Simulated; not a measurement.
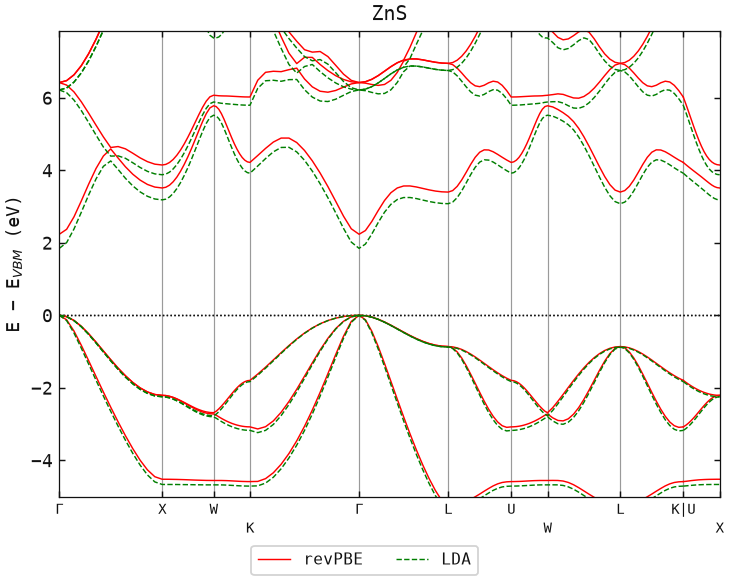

Band structures of zincblende ZnS, space group F-43m (No. 216), 2 atoms in the primitive cell (cubic a = 5.404 Å), by two methods on the same cell. Each is counted from its own valence-band top.

What changes from one method to the other?

Answer. revPBE gives a gap of 2.23 eV along the path and LDA gives a gap of 1.85 eV along the path. Over the top 3 filled bands the two differ by 0.07 eV on average.

Settings. revPBE: built-in PAW, no spin polarisation, no spin-orbit coupling, 9×9×9 k mesh, 420 eV cutoff, Fermi-Dirac smearing of 0.05 eV. LDA: JTH PAW LDA, no spin polarisation, no spin-orbit coupling, 9×9×9 k mesh, 960 eV cutoff, Fermi-Dirac smearing of 0.05 eV.

The cell is at 3 GPa in revPBE and −5 GPa in LDA. LDA, GGA and most meta-GGA functionals understate gaps. revPBE: the PAW data sets were made with another functional.

Wall-clock times with 2 atoms in the input: revPBE band structure, 2.1 s on 2 threads of Intel Xeon Platinum 8488C (Sapphire Rapids); LDA band structure, 9.2 s on 2 threads of Arm Neoverse V2. Each time covers all that its run computed. The hosts were shared, and the program was a development build.
